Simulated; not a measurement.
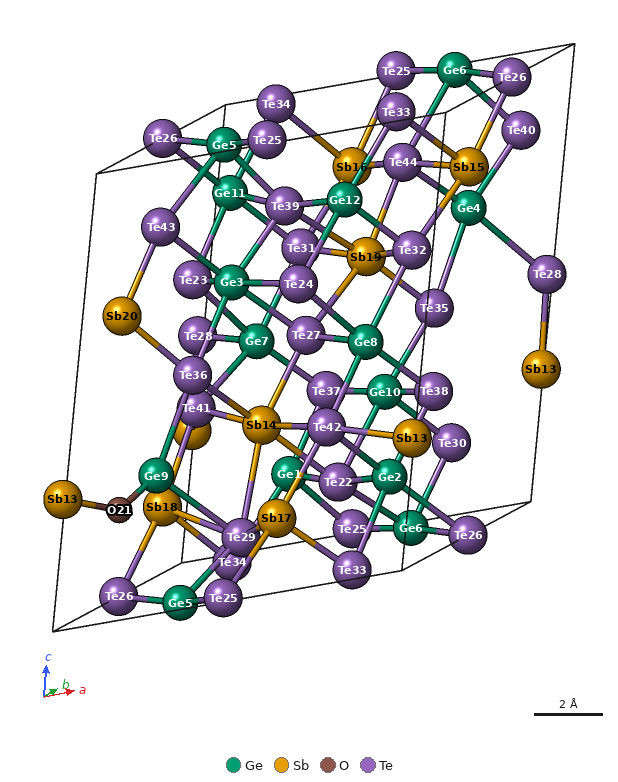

Fig. 1: The structure as given in the input (ball-and-stick view of the cell of the calculation, seen slightly off an axis; atoms are numbered from 1 in the order of the input).

# Single-point calculation of Ge₁₂Sb₈Te₂₃O (part 1 of 2)

Ge₁₂Sb₈Te₂₃O (defect cell, 44 atoms in the cell), computed with DFT PBE, scalar-relativistic, plane waves, PAW, spin-polarised.

The structure derives from a Materials Project entry. Figures and captions count atoms from 1; the log counts them from 0 in places.

Input file:
```yaml
crystal:
  lattice:
    - [-2.642225, 6.09615, 8.154663]
    - [-2.642225, -6.09615, 8.154663]
    - [10.918211, 0.0, 8.154663]
  atoms:
    - { symbol: Ge, position: [0.3517549848, 0.8228160248, 0.1737370066] }
    - { symbol: Ge, position: [0.8158307371, 0.3429472655, 0.1781622047] }
    - { symbol: Ge, position: [0.3101925335, 0.3199455524, 0.6731867796] }
    - { symbol: Ge, position: [0.8023409061, 0.816915295, 0.6953027738] }
    - { symbol: Ge, position: [0.2649104374, 0.2776065998, -0.0136483835] }
    - { symbol: Ge, position: [0.7426952325, 0.7624873558, 0.0128092243] }
    - { symbol: Ge, position: [0.2409287011, 0.7630620965, 0.4873716661] }
    - { symbol: Ge, position: [0.7407702172, 0.2525003372, 0.4959482337] }
    - { symbol: Ge, position: [0.1757459264, 0.2324383169, 0.2827512698] }
    - { symbol: Ge, position: [0.6583098582, 0.6783933578, 0.3339175762] }
    - { symbol: Ge, position: [0.1538642067, 0.6753168974, 0.8359861522] }
    - { symbol: Ge, position: [0.6658452449, 0.1800882555, 0.8275627853] }
    - { symbol: Sb, position: [0.9966852962, 0.9902606996, 0.2911525963] }
    - { symbol: Sb, position: [0.3994333739, 0.4272054275, 0.3334384449] }
    - { symbol: Sb, position: [0.9271682938, 0.4386183336, 0.8253586642] }
    - { symbol: Sb, position: [0.4116426685, 0.9291635669, 0.8204746797] }
    - { symbol: Sb, position: [0.57764565, 0.1221017944, 0.1524230062] }
    - { symbol: Sb, position: [0.0696208359, 0.6048155826, 0.1726005075] }
    - { symbol: Sb, position: [0.5908517951, 0.6114638402, 0.6481678428] }
    - { symbol: Sb, position: [0.0789923703, 0.0994097148, 0.6639468224] }
    - { symbol: O, position: [0.1184402339, 0.1176169269, 0.2325659814] }
    - { symbol: Te, position: [0.5842273991, 0.5768691097, 0.1620325268] }
    - { symbol: Te, position: [0.1042366319, 0.5771754548, 0.668016584] }
    - { symbol: Te, position: [0.5949813424, 0.067088459, 0.6702605645] }
    - { symbol: Te, position: [0.4962003858, -0.0245339672, 0.0118758696] }
    - { symbol: Te, position: [0.0107346651, 0.4828094287, 0.003217855] }
    - { symbol: Te, position: [0.4917426921, 0.4603353715, 0.5124124808] }
    - { symbol: Te, position: [-0.0044015792, -0.0336432797, 0.501707972] }
    - { symbol: Te, position: [0.3841435135, 0.3884068928, 0.0963880948] }
    - { symbol: Te, position: [0.8138346106, 0.8282903045, 0.1792997691] }
    - { symbol: Te, position: [0.3252083243, 0.8157027833, 0.6720148109] }
    - { symbol: Te, position: [0.8256617083, 0.3197759929, 0.67469786] }
    - { symbol: Te, position: [0.7726154759, 0.2314610778, -0.0026696107] }
    - { symbol: Te, position: [0.2409963847, 0.7366550671, 0.0096117231] }
    - { symbol: Te, position: [0.7550992261, 0.7471377755, 0.4931778618] }
    - { symbol: Te, position: [0.258612848, 0.2183615104, 0.4928563224] }
    - { symbol: Te, position: [0.4099806658, 0.8967283231, 0.3371098617] }
    - { symbol: Te, position: [0.9005909513, 0.3979645984, 0.3444151777] }
    - { symbol: Te, position: [0.4166332903, 0.394097356, 0.8148128709] }
    - { symbol: Te, position: [0.9063209994, 0.8908402029, 0.8397305169] }
    - { symbol: Te, position: [0.1322879068, 0.6275069885, 0.3761154386] }
    - { symbol: Te, position: [0.6876870272, 0.1493467585, 0.3325595173] }
    - { symbol: Te, position: [0.1510347073, 0.1420328942, 0.8421480126] }
    - { symbol: Te, position: [0.6582484726, 0.6460394689, 0.8397363969] }
magnetization:
  spin_polarized: true
basis:
  ecutwfc: 420
  fft_grid_basis: typed
kpoints:
  mp_grid: { grid: [1, 1, 1] }
hamiltonian:
  xc: pbe
  pseudopotentials: { kind: paw }
scf:
  occupations: { method: gaussian, width: 0.05 }
  n_extra_bands: 16
output:
  forces: true
  stress: false
  eigenvalues: true
  bader: false
  write_density: false
  volumetric_format: npy
  populations: true
  band_densities: [{ e_range: [-0.99, -0.38] }, { e_range: [0.38, 0.99] }]
  dos:
    e_range: [-30, 8]
    de: 0.02
    method: { smearing: { sigma: 0.03, scheme: gaussian } }
    projected: { site_lists: { Ge: [Ge], O: [O], Sb: [Sb], Te: [Te] } }
checkpoint:
  read: start.run
  write: ck
  compress: false
  write_wavefunctions: false
  write_every: 100000
```

Run on 8 threads of Arm Neoverse N1, 98 GiB of memory available, shared host.

Launch command:
```bash
dft run input.yaml --threads 8 --pin off --max-ram 16384MiB --backend cpu --events-out ev --progress --plain --runs-dir out
```

Output:
```
Warning: checkpoint.read: spin seed differs: saved a4b278dc0702…, current e16c3c26a139…; the loaded state replaces the seed-built initial guess (but the starting_ns of a DFT+U solve that opens without the state's occupation matrices), so the run may converge into the producing seed's basin, or, where the symmetry group that follows from this deck's starting moments and starting_ns does not hold the saved magnetisation, lose that magnetisation at its first build. Where atoms have moved since the state was saved, this difference can also decide whether moments are moved with them. A self-consistent run of this deck without the state starts from its starting moments and, under a DFT+U term, its starting_ns
scf.n_extra_bands = 16 over 331 filled bands (N_el = 662.0): the run solves 347 bands
Engine: dft, aarch64-unknown-linux-gnu
Pseudopotentials: kind: paw
Pseudopotential: Ge, paw, valence charge 14, recommended cutoff 420 eV (normal), Ge.paw
Pseudopotential: Sb, paw, valence charge 15, recommended cutoff 420 eV (normal), Sb.paw
Pseudopotential: O, paw, valence charge 6, recommended cutoff 420 eV (normal), O.paw
Pseudopotential: Te, paw, valence charge 16, recommended cutoff 420 eV (normal), Te.paw
Functional definition: PBE
  parameter kappa = 0.804
  parameter beta = 0.06672455060314922
  exchange = pbe_x(kappa = kappa, mu = beta*pi^2/3)
  correlation = pbe_c(beta = beta)
Crystal: 44 atoms, lattice volume = 1348.234 Å³
Basis set: ecut = 420 eV, 26395 PW (Γ), exchange–correlation on 144×144×192 points (8 copies of the dense FFT grid, shifted against one another)
Bands: 347, of which v1, the nominal top of the filled ones, is band 331 counted from 1 (330 counted from 0)
Symmetry: 1 space group operations
Space group: P1 (ITA 1), of the structure as read, at distance tolerance 1.1e-4 Å
k-points: 1
Non-local potential: Ge, projectors of the file, l = 0: 2, l = 1: 2, l = 2: 3, l = 3: 1
Non-local potential: Sb, projectors of the file, l = 0: 2, l = 1: 2, l = 2: 2, l = 3: 2
Non-local potential: O, projectors of the file, l = 0: 2, l = 1: 2, l = 2: 1
Non-local potential: Te, projectors of the file, l = 0: 2, l = 1: 2, l = 2: 2, l = 3: 2
PAW form: soft (Blöchl's): semilocal exchange-correlation on the pseudo side does not see the compensation charge
PAW one-centre angular grid: Ge, 590 points (default); XC on 64 Gauss nodes
PAW one-centre angular grid: Sb, 590 points (default); XC on 64 Gauss nodes
PAW one-centre angular grid: O, 110 points (default); XC on 64 Gauss nodes
PAW one-centre angular grid: Te, 590 points (default); XC on 64 Gauss nodes
Initial density: read from a saved state, or passed on in memory by an earlier SCF of this step, an earlier step, the calling program or the single point that the run made first
Stability of the state it starts from, as read at its close in the collinear treatment: not read negative (Ritz values of 1 − χ₀K, real part plus size of imaginary part, from 0.82 to 0.90, by its mixing steps under no symmetry); its run was given moments
Initial wavefunctions: pseudopotential atomic-orbital guess
Functional: x = pbe(κ = 0.804, μ = 0.2195149727645171), c = pbe(β = 0.06672455060314922)
iter 1 solved again at ethr=1.27e-7 eV; its pass at ethr=3.10e-3 eV (dr2=8.44e-4 eV) is discarded
SCF iter   1: F=—  HF=-264521.452173 eV  |F-HF|=—  |Δ(HF+E_count)|=         —  Δρ=7.25e-7 (↑6.54e-7 ↓7.25e-7)  dr2=7.52e-8  dr2_m=6.94e-11  M=0.000 μB ∫|m|=0.000 μB  β_m=0.30  ethr=1.27e-7  ⟨swp⟩=4.0  Hψ=4860  notcnv=0
eigensolver tolerance schedule: the retry pair's looser diagonalisation over-reported the residual by 11216.18 of it (diagonalisation noise at 0.86 of the residual, at the tolerance the schedule requests for it); recorded, not acted on — ethr = c·dr2/N_el stays at c = 1.0e-1
preconditioner: auto → Resta (q_TF=auto, 2.423 Å⁻¹)  ε∞=6.9  [insulator: Δε(μ)=0.789 eV  Ē_g=6.330 eV  σ=0.050 eV  W_gap=1.00  n_scr=318 (ndim 8)  ℏωp=15.3 eV  f_vac=0.041  D(μ)=0.00/eV (n_scr^D=0)  ε∞_Penn≈6.9]
spin=Collinear: Resta preconditioning applied to the charge; magnetization (m = ρ↑ − ρ↓) channel mixes plain (no charge-response kernel on spin).
SCF iter   2: F=—  HF=-264521.452548 eV  |F-HF|=—  |Δ(HF+E_count)|=   3.74e-4  Δρ=3.09e-7 (↑3.09e-7 ↓2.97e-7)  dr2=1.88e-8  dr2_m=4.55e-11  M=0.000 μB ∫|m|=0.000 μB  β_m=0.36  ethr=1.14e-11  ⟨swp⟩=8.0  Hψ=3716  notcnv=0
SCF iter   3: F=-264521.452548 eV  HF=-264521.452548 eV  |F-HF|=1.18e-8  |Δ(HF+E_count)|=   6.29e-9  Δρ=2.25e-7 (↑2.13e-7 ↓2.25e-7)  dr2=7.38e-9  dr2_m=2.33e-11  M=0.000 μB ∫|m|=0.000 μB  ethr=2.84e-12  ⟨swp⟩=1.0  Hψ=1528  notcnv=0
SCF 1 converged in 3 iterations: F = -264521.452548 eV  dr2 = 7.38e-9
  greatest PAW one-centre occupation: 0.999 electrons in one spin orbital (limit 2), on the Ge atom at site 8 (counted from 0), in its partial waves of l = 2
NSCF: frozen V_eff on 1 k-points
SCF converged after 3 iterations
Magnetization: 0.0000 μB (331.0000 up, 331.0000 down)
Absolute magnetization: 0.0000 μB (∫|ρ↑−ρ↓|, with the PAW one-centre terms)
Spin contamination: 0.0000 ħ² per cell (⟨S²⟩ above its minimum at these occupations)
Per-site moments (μB) at R_I (Å): [(-3.031202626466566e-8, 1.1470548622585768), (-6.6456801042413e-8, 1.1739690731782393), (-6.829125215527534e-8, 1.1729806094341995), (-2.0433459278456684e-8, 1.149439342082342), (-1.0119430576408491e-7, 1.1169664542284987), (-5.354460571240435e-8, 1.1616669516959741), (-6.326898799563011e-8, 1.1332795777106182), (-1.0054133650971495e-7, 1.1399251371324157), (5.649731678164945e-8, 0.762640369459303), (1.0593709071914115e-7, 1.147551812863893), (-3.7572558269633774e-8, 1.1694797982431686), (-4.156049109307261e-8, 1.1295569511156665), (-8.420781881942118e-9, 0.8351978666536769), (-1.8727257986729524e-7, 1.2077245627303856), (-3.4561173731569075e-8, 1.18359988268653), (-2.1353664952167056e-8, 1.1824423619039457), (-1.8572643749328377e-7, 1.1660408382282919), (-1.1614968471783194e-7, 1.1686010715991557), (-6.5815771749715e-8, 1.1372401612680436), (-1.2849286906348095e-7, 1.1867243283903803), (-1.7803595732502236e-6, 0.762640369459303), (1.0273260975757918e-7, 1.1739690731782393), (3.217118157739533e-8, 1.1776988887045108), (2.040494264012879e-8, 1.1630733438881753), (1.373827546661636e-7, 1.1470548622585768), (1.0173998910762592e-7, 1.167406331327042), (1.5922652741841308e-7, 1.157997773221385), (2.5681039488446813e-7, 1.1373502810929323), (1.6600694462946064e-7, 1.1700316706290552), (-1.8042098001649417e-8, 1.147551812863893), (3.509107649683066e-8, 1.189839671600552), (3.608980213343434e-8, 1.1295569511156665), (8.53884936535616e-8, 1.1660408382282919), (1.6948789984199378e-7, 1.1686010715991557), (4.9648679664318633e-8, 1.1372401612680436), (1.1668174481413011e-7, 1.1867243283903803), (-7.765624814953215e-9, 1.1332795777106182), (3.149980601222312e-8, 1.1399251371324157), (1.3373533506320726e-7, 1.1169664542284987), (1.0340829371757031e-7, 1.1694797982431686), (1.9746060404650972e-7, 1.2077245627303856), (4.2795036208288663e-7, 1.199241882926349), (1.1130086423246492e-7, 1.1979667038785142), (4.22352311743817e-8, 1.149439342082342)]
Free energy (F): -264521.452548 eV
Harris-Foulkes:  -264521.452548 eV  (|F-HF|=1.18e-8)
Internal energy: -264521.452548 eV  (E = F + TS)
E sigma→0 (E₀):  -264521.452548 eV
Fermi energy:    8.390625 eV
--- Per-component energies (eV) ---
  E_band       = -9535.234701
  E_kinetic    = 7278.586264
  E_local      = -74894.294379  (includes V_loc(G=0)·N_el)
  E_nonlocal   = 772.797163
  E_hartree    = 38842.119709
  E_xc         = -4935.011493
  E_vxc        = -4015.115273  (∫ρ·V_xc dr)
  E_paw        = -168165.632647  (= ΣΔE_a)
  E_vpaw       = -16361.449444  (= ΣTr[D̂ρ^β])
  E_aug_tail   = 0.001696  (compensation charges beyond the density's cutoff)
  E_ewald      = -63420.018862
  E_smearing   = -0.000000  (= −TS)
  E_closure    = 0.000000  (closes the sum)
  Σ components = -264521.452548   (vs F -264521.452548, Δ=0.00e0)
```

Timing: the run behind this (44 atoms in its input, 3 SCF iterations) took 54 s of wall time on 8 threads of Arm Neoverse N1. The machine was shared with other jobs. The program was a development build.
